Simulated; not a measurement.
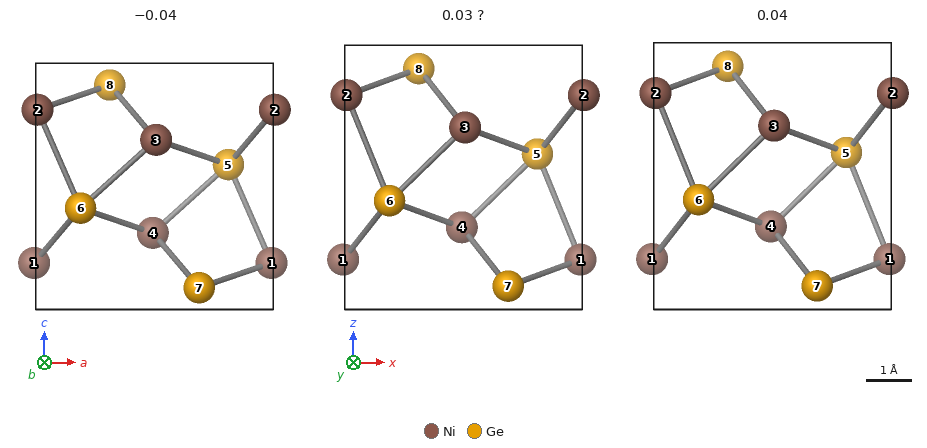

Energy scan for a crystal of NiGe (Pnma), in which the cell is strained along z alone, with the atoms kept at their fractional coordinates. x, y and z are the Cartesian axes of the input. A ball-and-stick model of the cell of the calculation, seen along the b axis.

The calculation used DFT PBEsol, scalar-relativistic, plane waves, PAW. Set-up: plane-wave cutoff 420 eV; k-point mesh 8 × 12 × 8; occupations gaussian; smearing width 0.15 eV; no spin polarisation. Energies (free energies at the smearing named) are counted from the relaxed crystal.

```json
{"strain": "−0.040", "E − E(ref) (meV/atom)": "17.1"}
{"strain": "−0.030", "E − E(ref) (meV/atom)": "9.3"}
{"strain": "−0.020", "E − E(ref) (meV/atom)": "4.0"}
{"strain": "−0.010", "E − E(ref) (meV/atom)": "0.9"}
{"strain": "0.000", "E − E(ref) (meV/atom)": "0.0"}
{"strain": "0.010", "E − E(ref) (meV/atom)": "1.1"}
{"strain": "0.020", "E − E(ref) (meV/atom)": "4.0"}
{"strain": "0.030", "E − E(ref) (meV/atom)": "?"}
{"strain": "0.035", "E − E(ref) (meV/atom)": "11.7"}
{"strain": "0.040", "E − E(ref) (meV/atom)": "15.0"}
```

Q: Estimate the missing energy from the other rows, and compare with the calculation.

A: A straight line between the two neighbours gives 9.1 meV/atom. A cubic through the four nearest rows (0.010, 0.020, 0.035, 0.040) gives, with Lagrange weights, (−0.0667)(1.1) + (0.3333)(4.0) + (1.0667)(11.7) + (−0.3333)(15.0) = 8.7 meV/atom. The calculation gives 8.7 meV/atom, so the cubic is right to the digits shown and the straight line 0.4 meV/atom too high, as the curve bends upwards here.

The whole profile:

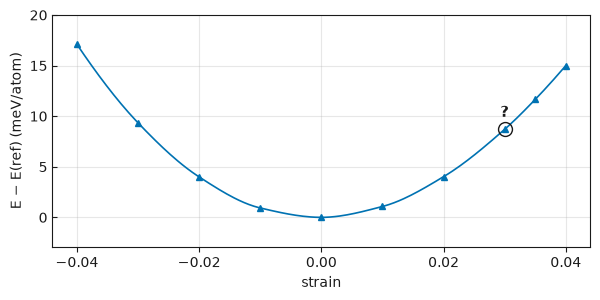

Limits of the set-up: an element that often carries a moment was run without spin polarisation.

Cost: 10 of the runs behind this (PBEsol single point; inputs of 8 atoms) took 12 to 78 s of wall time each (median 13 s), on 2 threads of AMD EPYC 9R45 (Zen 5) or Intel Xeon Platinum 8259CL (Skylake/Cascade Lake). Launch command: `dft run input.yaml --threads 2 --pin off --max-ram 5120MiB --backend cpu --events-out ev --progress --plain --runs-dir out`. The hosts were shared with other jobs. The program was a development build.
